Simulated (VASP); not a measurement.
# Run report: MgS, molecular dynamics (part 2 of 5)

Continued. System: MgS (16 atoms in the cell). Method: Kohn-Sham DFT of a periodic cell, PBEsol with D4, VASP PAW PBE potentials, gw, light (VASP 6.6.1); cutoff 450 eV, 2×2×2 k-mesh, fermi-dirac of 0.02 eV. The structure derives from a Materials Project entry. The run did not end well. It belongs to a series of runs on one base structure; here: atoms moved at random by about 0.02 A. The run did not end well; see the last part.

Geometry of the input (Å; fractional positions):
```
0.0000  5.6662  5.6662
5.6662  0.0000  5.6662
5.6662  5.6662  0.0000
S  0.1276  0.1262  0.1223
S  0.1276  0.1262  0.6223
S  0.1276  0.6262  0.1223
S  0.1276  0.6262  0.6223
S  0.6276  0.1262  0.1223
S  0.6276  0.1262  0.6223
S  0.6276  0.6262  0.1223
S  0.6276  0.6262  0.6223
Mg 1.0000  0.0016  0.9994
Mg 1.0000  0.0016  0.4994
Mg 1.0000  0.5016  0.9994
Mg 1.0000  0.5016  0.4994
Mg 0.5000  0.0016  0.9994
Mg 0.5000  0.0016  0.4994
Mg 0.5000  0.5016  0.9994
Mg 0.5000  0.5016  0.4994
```

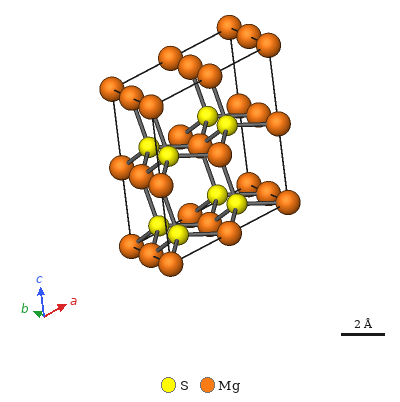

Figure 1. The input geometry (ball-and-stick view of the cell of the calculation, seen slightly off an axis).

**OSZICAR, continued**
```
     28 T=   228. E= -.72772654E+02 F= -.73155241E+02 E0= -.73155241E+02  EK= 0.44296E+00 SP= -.12E+00 SK= 0.62E-01
       N       E                     dE             d eps       ncg     rms          rms(c)
DAV:   1    -0.710375692423E+02    0.43652E-02   -0.21358E-03  1066   0.994E-01    0.366E-03
RMM:   2    -0.710376973891E+02   -0.12815E-03   -0.12882E-03   750   0.106E-01    0.400E-03
RMM:   3    -0.710377166201E+02   -0.19231E-04   -0.20369E-04   655   0.605E-02    0.382E-03
RMM:   4    -0.710377208388E+02   -0.42188E-05   -0.46476E-05   477   0.393E-02
     29 T=   230. E= -.72772666E+02 F= -.73151017E+02 E0= -.73151017E+02  EK= 0.44650E+00 SP= -.13E+00 SK= 0.64E-01
       N       E                     dE             d eps       ncg     rms          rms(c)
DAV:   1    -0.710256567237E+02    0.12060E-01   -0.22075E-03   973   0.996E-01    0.541E-03
RMM:   2    -0.710257997196E+02   -0.14300E-03   -0.14379E-03   784   0.112E-01    0.263E-03
RMM:   3    -0.710258230617E+02   -0.23342E-04   -0.24252E-04   692   0.633E-02    0.215E-03
RMM:   4    -0.710258270726E+02   -0.40109E-05   -0.43167E-05   474   0.361E-02
     30 T=   228. E= -.72772636E+02 F= -.73139110E+02 E0= -.73139110E+02  EK= 0.44253E+00 SP= -.14E+00 SK= 0.66E-01
       N       E                     dE             d eps       ncg     rms          rms(c)
DAV:   1    -0.710063922590E+02    0.19431E-01   -0.16773E-03  1126   0.997E-01    0.713E-03
RMM:   2    -0.710065307221E+02   -0.13846E-03   -0.14083E-03   747   0.110E-01    0.280E-03
RMM:   3    -0.710065519479E+02   -0.21226E-04   -0.22279E-04   681   0.654E-02    0.285E-03
RMM:   4    -0.710065564500E+02   -0.45021E-05   -0.49586E-05   493   0.398E-02
     31 T=   222. E= -.72772576E+02 F= -.73119817E+02 E0= -.73119817E+02  EK= 0.43122E+00 SP= -.15E+00 SK= 0.69E-01
       N       E                     dE             d eps       ncg     rms          rms(c)
DAV:   1    -0.709803251519E+02    0.26227E-01   -0.20545E-03  1063   0.989E-01    0.418E-03
RMM:   2    -0.709804582157E+02   -0.13306E-03   -0.13399E-03   766   0.109E-01    0.273E-03
RMM:   3    -0.709804782845E+02   -0.20069E-04   -0.21155E-04   667   0.686E-02    0.248E-03
RMM:   4    -0.709804832764E+02   -0.49919E-05   -0.53025E-05   517   0.387E-02
     32 T=   213. E= -.72772489E+02 F= -.73093711E+02 E0= -.73093711E+02  EK= 0.41301E+00 SP= -.16E+00 SK= 0.72E-01
       N       E                     dE             d eps       ncg     rms          rms(c)
DAV:   1    -0.709483245669E+02    0.32154E-01   -0.29423E-03  1053   0.973E-01    0.772E-03
RMM:   2    -0.709484858851E+02   -0.16132E-03   -0.16361E-03   761   0.119E-01    0.188E-03
RMM:   3    -0.709485099216E+02   -0.24037E-04   -0.24495E-04   679   0.653E-02    0.193E-03
RMM:   4    -0.709485149962E+02   -0.50746E-05   -0.52612E-05   503   0.400E-02
     33 T=   200. E= -.72772400E+02 F= -.73061701E+02 E0= -.73061701E+02  EK= 0.38866E+00 SP= -.17E+00 SK= 0.75E-01
       N       E                     dE             d eps       ncg     rms          rms(c)
DAV:   1    -0.709116995839E+02    0.36810E-01   -0.19895E-03  1062   0.948E-01    0.425E-03
RMM:   2    -0.709118407690E+02   -0.14119E-03   -0.14209E-03   768   0.110E-01    0.307E-03
RMM:   3    -0.709118621881E+02   -0.21419E-04   -0.21916E-04   673   0.645E-02    0.286E-03
RMM:   4    -0.709118667112E+02   -0.45231E-05   -0.47126E-05   490   0.401E-02
     34 T=   185. E= -.72772270E+02 F= -.73025000E+02 E0= -.73025000E+02  EK= 0.35933E+00 SP= -.19E+00 SK= 0.79E-01
       N       E                     dE             d eps       ncg     rms          rms(c)
DAV:   1    -0.708719447302E+02    0.39917E-01   -0.24442E-03  1053   0.915E-01    0.516E-03
RMM:   2    -0.708720900190E+02   -0.14529E-03   -0.14628E-03   757   0.118E-01    0.264E-03
RMM:   3    -0.708721153759E+02   -0.25357E-04   -0.25905E-04   694   0.644E-02    0.266E-03
RMM:   4    -0.708721196572E+02   -0.42813E-05   -0.45863E-05   492   0.411E-02
     35 T=   168. E= -.72772155E+02 F= -.72985191E+02 E0= -.72985191E+02  EK= 0.32645E+00 SP= -.20E+00 SK= 0.84E-01
       N       E                     dE             d eps       ncg     rms          rms(c)
DAV:   1    -0.708308365848E+02    0.41279E-01   -0.20050E-03  1047   0.876E-01    0.718E-03
RMM:   2    -0.708309874290E+02   -0.15084E-03   -0.15292E-03   765   0.113E-01    0.174E-03
RMM:   3    -0.708310145629E+02   -0.27134E-04   -0.27388E-04   694   0.705E-02    0.165E-03
RMM:   4    -0.708310197069E+02   -0.51440E-05   -0.52556E-05   480   0.408E-02
     36 T=   150. E= -.72772006E+02 F= -.72944019E+02 E0= -.72944019E+02  EK= 0.29176E+00 SP= -.21E+00 SK= 0.89E-01
       N       E                     dE             d eps       ncg     rms          rms(c)
DAV:   1    -0.707903909757E+02    0.40624E-01   -0.28246E-03  1029   0.834E-01    0.528E-03
RMM:   2    -0.707905138296E+02   -0.12285E-03   -0.12401E-03   774   0.113E-01    0.325E-03
RMM:   3    -0.707905339816E+02   -0.20152E-04   -0.20108E-04   664   0.607E-02    0.339E-03
RMM:   4    -0.707905377197E+02   -0.37381E-05   -0.39916E-05   472   0.371E-02
     37 T=   133. E= -.72771832E+02 F= -.72903460E+02 E0= -.72903460E+02  EK= 0.25719E+00 SP= -.22E+00 SK= 0.96E-01
       N       E                     dE             d eps       ncg     rms          rms(c)
DAV:   1    -0.707525801378E+02    0.37954E-01   -0.16210E-03  1027   0.788E-01    0.258E-03
RMM:   2    -0.707526753501E+02   -0.95212E-04   -0.95445E-04   750   0.101E-01    0.378E-03
RMM:   3    -0.707526932865E+02   -0.17936E-04   -0.18244E-04   646   0.628E-02    0.378E-03
RMM:   4    -0.707526970276E+02   -0.37410E-05   -0.39080E-05   469   0.378E-02
     38 T=   116. E= -.72771651E+02 F= -.72865540E+02 E0= -.72865540E+02  EK= 0.22473E+00 SP= -.23E+00 SK= 0.10E+00
       N       E                     dE             d eps       ncg     rms          rms(c)
DAV:   1    -0.707194809831E+02    0.33212E-01   -0.13283E-03  1059   0.729E-01    0.621E-03
RMM:   2    -0.707195497050E+02   -0.68722E-04   -0.70554E-04   733   0.938E-02    0.315E-03
RMM:   3    -0.707195640107E+02   -0.14306E-04   -0.14516E-04   637   0.613E-02    0.227E-03
RMM:   4    -0.707195675609E+02   -0.35502E-05   -0.37252E-05   472   0.370E-02
     39 T=   101. E= -.72771492E+02 F= -.72832331E+02 E0= -.72832331E+02  EK= 0.19647E+00 SP= -.25E+00 SK= 0.11E+00
       N       E                     dE             d eps       ncg     rms          rms(c)
DAV:   1    -0.706930383231E+02    0.26526E-01   -0.98635E-04  1021   0.680E-01    0.853E-03
RMM:   2    -0.706931082497E+02   -0.69927E-04   -0.73749E-04   745   0.930E-02    0.155E-03
  40 F= -.72805796E+02 E0= -.72805796E+02  d E =-.136537E-10
```

**Parts of OUTCAR**
```
SYSTEM = MgS
   PREC = Normal
   ENCUT = 450
   EDIFF = 1E-5
   ISMEAR = -1
   LREAL = Auto
   LASPH = .True.
   NELM = 80
   ISIF = 2
   GGA = PS
   IVDW = 13
   IBRION = 0
   NSW = 50
   POTIM = 2
   TEBEG = 300
   ISYM = 0
   NELMIN = 4

 ion  position               nearest neighbor table
   1  0.128  0.126  0.122-  13 2.44   9 2.45  11 2.46  10 2.47
   2  0.128  0.126  0.622-  14 2.44  10 2.45  12 2.46   9 2.47
   3  0.128  0.626  0.122-  15 2.44  11 2.45   9 2.46  12 2.47
   4  0.128  0.626  0.622-  16 2.44  12 2.45  10 2.46  11 2.47
   5  0.628  0.126  0.122-   9 2.44  13 2.45  15 2.46  14 2.47
   6  0.628  0.126  0.622-  10 2.44  14 2.45  16 2.46  13 2.47
   7  0.628  0.626  0.122-  11 2.44  15 2.45  13 2.46  16 2.47
   8  0.628  0.626  0.622-  12 2.44  16 2.45  14 2.46  15 2.47
   9  1.000  0.002  0.999-   5 2.44   1 2.45   3 2.46   2 2.47
  10  1.000  0.002  0.499-   6 2.44   2 2.45   4 2.46   1 2.47
  11  1.000  0.502  0.999-   7 2.44   3 2.45   1 2.46   4 2.47
  12  1.000  0.502  0.499-   8 2.44   4 2.45   2 2.46   3 2.47
  13  0.500  0.002  0.999-   1 2.44   5 2.45   7 2.46   6 2.47
  14  0.500  0.002  0.499-   2 2.44   6 2.45   8 2.46   5 2.47
  15  0.500  0.502  0.999-   3 2.44   7 2.45   5 2.46   8 2.47
  16  0.500  0.502  0.499-   4 2.44   8 2.45   6 2.46   7 2.47

IMPORTANT INFORMATION: All symmetrisations will be switched off!
NOSYMM: (Re-)initialisation of all symmetry stuff for point group C_1.

----------------------------------------------------------------------------------------

                                     Primitive cell

  volume of cell :     363.8437

  direct lattice vectors                    reciprocal lattice vectors
     0.000000000  5.666240094  5.666240094    -0.088241937  0.088241937  0.088241937
     5.666240094  0.000000000  5.666240094     0.088241937 -0.088241937  0.088241937
     5.666240094  5.666240094  0.000000000     0.088241937  0.088241937 -0.088241937

  length of vectors
     8.013273588  8.013273588  8.013273588     0.152839518  0.152839518  0.152839518

  position of ions in fractional coordinates (direct lattice)
     0.127629500  0.126232000  0.122278500
     0.127629500  0.126232000  0.622278500
     0.127629500  0.626232000  0.122278500
     0.127629500  0.626232000  0.622278500
     0.627629500  0.126232000  0.122278500
     0.627629500  0.126232000  0.622278500
     0.627629500  0.626232000  0.122278500
     0.627629500  0.626232000  0.622278500
     0.999999000  0.001568000  0.999380500
     0.999999000  0.001568000  0.499380500
     0.999999000  0.501568000  0.999380500
     0.999999000  0.501568000  0.499380500
     0.499999000  0.001568000  0.999380500
     0.499999000  0.001568000  0.499380500
     0.499999000  0.501568000  0.999380500
     0.499999000  0.501568000  0.499380500

  ion indices of the primitive-cell ions
   primitive index   ion index
                 1           1
                 2           2
                 3           3
                 4           4
                 5           5
                 6           6
                 7           7
                 8           8
                 9           9
                10          10
                11          11
                12          12
                13          13
                14          14
                15          15
                16          16

----------------------------------------------------------------------------------------

 KPOINTS: Automatic mesh

Automatic generation of k-mesh.
 Grid dimensions read from file:
 generate k-points for:    2    2    2

 Generating k-lattice:

  Cartesian coordinates                     Fractional coordinates (reciprocal lattice)
    -0.044120968  0.044120968  0.044120968     0.500000000  0.000000000  0.000000000
     0.044120968 -0.044120968  0.044120968     0.000000000  0.500000000  0.000000000
     0.044120968  0.044120968 -0.044120968     0.000000000  0.000000000  0.500000000

  Length of vectors
     0.076419759  0.076419759  0.076419759

  Shift w.r.t. Gamma in fractional coordinates (k-lattice)
     0.000000000  0.000000000  0.000000000

 Subroutine IBZKPT returns following result:
 ===========================================

 Found      8 irreducible k-points:

 Following reciprocal coordinates:
            Coordinates               Weight
  0.000000  0.000000  0.000000      1.000000
  0.500000  0.000000  0.000000      1.000000
  0.000000  0.500000  0.000000      1.000000
  0.000000  0.000000  0.500000      1.000000
  0.500000  0.500000  0.500000      1.000000
  0.500000  0.500000  0.000000      1.000000
  0.000000  0.500000  0.500000      1.000000
  0.500000  0.000000  0.500000      1.000000
   k-points           NKPTS =      8   k-points in BZ     NKDIM =      8   number of bands    NBANDS=     41
   number of dos      NEDOS =    301   number of ions     NIONS =     16
   total plane-waves  NPLWV =  74088
   dimension x,y,z NGX =    42 NGY =   42 NGZ =   42
   dimension x,y,z NGXF=    84 NGYF=   84 NGZF=   84
   ions per type =               8   8
   NGX,Y,Z   is equivalent  to a cutoff of   8.71,  8.71,  8.71 a.u.
   NGXF,Y,Z  is equivalent  to a cutoff of  17.43, 17.43, 17.43 a.u.
 SYSTEM =  MgS
   PREC   = normal    normal or accurate (medium, high low for compatibility)
   ISTART =      0    job   : 0-new  1-cont  2-samecut
   ICHARG =      2    charge: 1-file 2-atom 10-const
   ISPIN  =      1    spin polarized calculation?
   LNONCOLLINEAR =      F non collinear calculations
   LSORBIT =      F    spin-orbit coupling
   LASPH  =      T    aspherical Exc in radial PAW
   ENCUT  =  450.0 eV  33.07 Ry    5.75 a.u.  13.86 13.86 13.86*2*pi/ulx,y,z
   NELM   =     80;   NELMIN=  4; NELMDL= -5     # of ELM steps
   EDIFF  = 0.1E-04   stopping-criterion for ELM
   LREAL  =      T    real-space projection
   EDIFFG = 0.1E-03   stopping-criterion for IOM
   NSW    =     50    number of steps for IOM
   IBRION =      0    ionic relax: 0-MD 1-quasi-New 2-CG
   NFREE  =      0    steps in history (QN), initial steepest desc. (CG)
   ISIF   =      2    stress and relaxation
   ISYM   =      0    0-nonsym 1-usesym 2-fastsym
   POTIM  = 2.0000    time-step for ionic-motion
   TEBEG  =  300.0;   TEEND  = 300.0 temperature during run
   PSTRESS=    0.0 pullay stress
   NELECT =      64.0000    total number of electrons
   NUPDOWN=      -1.0000    fix difference up-down
   EMIN   =  10.00;   EMAX   =-10.00  energy-range for DOS
   EFERMI =   0.00;   METHOD = LEGACY
   ISMEAR =    -1;   SIGMA  =   0.02  broadening in eV -4-tet -1-fermi 0-gaus
   EFERMI_NEDOS =   21; number of points for ismear=-14 and -15
   IALGO  =     68    algorithm
   IMIX   =      4    mixing-type and parameters
     AMIX     =   0.40;   BMIX     =  1.00
     AMIX_MAG =   1.60;   BMIX_MAG =  1.00
  volume/ion in A,a.u.               =      22.74       153.46
  Fermi-wavevector in a.u.,A,eV,Ry     =   0.917269  1.733386 11.447692  0.841382
  Thomas-Fermi vector in A             =   2.042218
   LORBIT       =      0    0 simple, 1 ext, 2 COOP (PROOUT), +10 PAW based schemes
   GGA     = PS    functional components
   LHFCALC =     F    Hartree Fock is set to
   AEXX    =    0.0000 exact exchange contribution
   IVDW    =    13    specifies the selected vdW correction
   VDW_S6         =  1.00000000  s6, scaling of the dipole-dipole dispersion
   VDW_S8         =  1.71885698  s8, scaling of the dipole-quadrupole dispersion
   VDW_A1         =  0.47901421  a1, scaling of the critical radii
   VDW_A2         =  5.96771589  a2, offset of the critical radii
   VDW_S9         =  1.00000000  s9, scaling of the three-body dispersion
   VDW_RADIUS     = 31.75063494  two-body interaction cutoff (in Angstroms)
   VDW_CNRADIUS   = 15.87531747  CN, coordination number cutoff (in Angstroms)
   LEPSILON=     F    determine dielectric tensor
   LRPA    =     F    only Hartree local field effects (RPA)
 molecular dynamics for ions
 non-spin polarized calculation
 RMM-DIIS sequential band-by-band and
  energy-cutoff  :      450.00
  volume of cell :      363.84
 maximum number of plane-waves:      7880
   NGX = 27   NGY = 27   NGZ = 27

--------------------------------------- Ionic step        1  -------------------------------------------

 number of electron      64.0000012 magnetization

 Free energy of the ion-electron system (eV)
  ---------------------------------------------------
  ext. energy  EPLUGINS =         0.00000000
  ---------------------------------------------------
  free energy    TOTEN  =       -71.24067507 eV

  energy without entropy =      -71.24067507  energy(sigma->0) =      -71.24067507

------------------------ aborting loop because EDIFF is reached ----------------------------------------

  DFT-D4 for vdW energy calculation

  Edisp (eV):   -2.11492

  FORCE on cell =-STRESS in cart. coord.  units (eV):
  Direction    XX          YY          ZZ          XY          YZ          ZX
  --------------------------------------------------------------------------------------
  -------------------------------------------------------------------------------------
  Total      -3.02832    -3.00543    -3.03410    -0.64098     0.66243    -0.16425
  in kB     -13.33512   -13.23435   -13.36057    -2.82256     2.91698    -0.72325
  external pressure =      -13.31 kB  Pullay stress =        0.00 kB

 VOLUME and BASIS-vectors are now :
 -----------------------------------------------------------------------------
  energy-cutoff  :      450.00
  volume of cell :      363.84
      direct lattice vectors                 reciprocal lattice vectors
     0.000000000  5.666240094  5.666240094    -0.088241937  0.088241937  0.088241937
     5.666240094  0.000000000  5.666240094     0.088241937 -0.088241937  0.088241937
     5.666240094  5.666240094  0.000000000     0.088241937  0.088241937 -0.088241937

 POSITION                                       TOTAL-FORCE (eV/Angst)
 -----------------------------------------------------------------------------------
      1.40812      1.41604      1.43844         0.076232     -0.020658     -0.073244
      4.24124      4.24916      1.43844         0.076280     -0.020974     -0.073474
      4.24124      1.41604      4.27156         0.076153     -0.020808     -0.073262
      7.07436      4.24916      4.27156         0.076488     -0.020695     -0.073474
      1.40812      4.24916      4.27156         0.076249     -0.020857     -0.073349
      4.24124      7.08228      4.27156         0.076275     -0.020771     -0.073311
      4.24124      4.24916      7.10468         0.076398     -0.020956     -0.073410
      7.07436      7.08228      7.10468         0.076276     -0.020669     -0.073395
      5.67161     11.32896      5.67512        -0.073995      0.017426      0.077045
      2.83849      8.49584      5.67512        -0.073972      0.017381      0.077097
      8.50473     11.32896      8.50824        -0.074002      0.017400      0.077093
      5.67161      8.49584      8.50824        -0.073975      0.017374      0.077038
      5.67161      8.49584      2.84200        -0.073957      0.017398      0.077070
      2.83849      5.66272      2.84200        -0.074035      0.017377      0.077097
      8.50473      8.49584      5.67512        -0.074015      0.017401      0.077085
      5.67161      5.66272      5.67512        -0.073958      0.017427      0.077101
 -----------------------------------------------------------------------------------
    total drift:                                0.018442     -0.027204      0.029710

  FREE ENERGIE OF THE ION-ELECTRON SYSTEM (eV)
  ---------------------------------------------------
  free  energy   TOTEN  =       -73.3555917419 eV

  energy  without entropy=      -73.3555917419  energy(sigma->0) =      -73.35559174
```

Timing: the PBEsol+D4 dynamics run behind this (16 atoms in its input) was stopped at its time limit after 25 min of wall time on one MPI rank of Intel Xeon Platinum 8488C (Sapphire Rapids). Launch command: `mpirun -np 1 vasp_std > vasp.out`. The host was shared with other jobs, which can slow a run.
